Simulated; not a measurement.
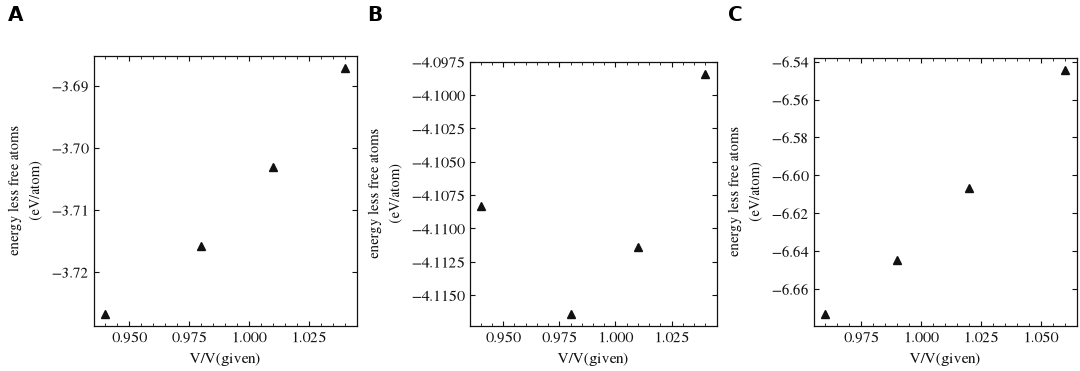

Each panel shows the energy less free atoms against V/V(given) for one of these solids: Cs₂O, R-3m (No. 166), 33.1 Å³/atom; Se, P3_121 (No. 152), 27.3 Å³/atom; TiSb, P6_3/mmc (No. 194), 22.9 Å³/atom.

Calculation: periodic Kohn-Sham DFT of a crystal at fixed atoms, scaled to the stated factor times the given cell; pressure positive in compression, energy less spherical unpolarised free atoms. Level: LDA.

**Match the panels to the solids.**

A is Cs₂O (energy less free atoms from −3.7267 eV/atom to −3.6872 eV/atom); B is Se (energy less free atoms from −4.1164 eV/atom to −4.0984 eV/atom); C is TiSb (energy less free atoms from −6.6730 eV/atom to −6.5445 eV/atom).

For Cs₂O, limits of the calculation: no spin-orbit coupling on heavy atoms; the volumes run don't bracket the minimum of the energy, so any equilibrium value is extrapolated; the atomic fractions, and in a volume scan the shape, are frozen while scaling, which makes layered, chain and framework solids too stiff.

For Se, limits of the calculation: the atomic fractions, and in a volume scan the shape, are frozen while scaling, which makes layered, chain and framework solids too stiff.

For TiSb, limits of the calculation: no spin-orbit coupling on heavy atoms; the volumes run don't bracket the minimum of the energy, so any equilibrium value is extrapolated; the atomic fractions, and in a volume scan the shape, are frozen while scaling, which makes layered, chain and framework solids too stiff.

Time and hardware: 12 timed runs behind this (inputs of 3 to 4 atoms) took 65 s to 1.7 min of wall time each (median 71 s), on one thread of various AMD EPYC, Arm Neoverse and Intel Xeon processors. Launch command: `dft run input.yaml --threads 1 --pin off --max-ram 4096MiB --backend cpu --events-out ev --progress --plain --runs-dir out`. The hosts were shared, and the program was a development build.
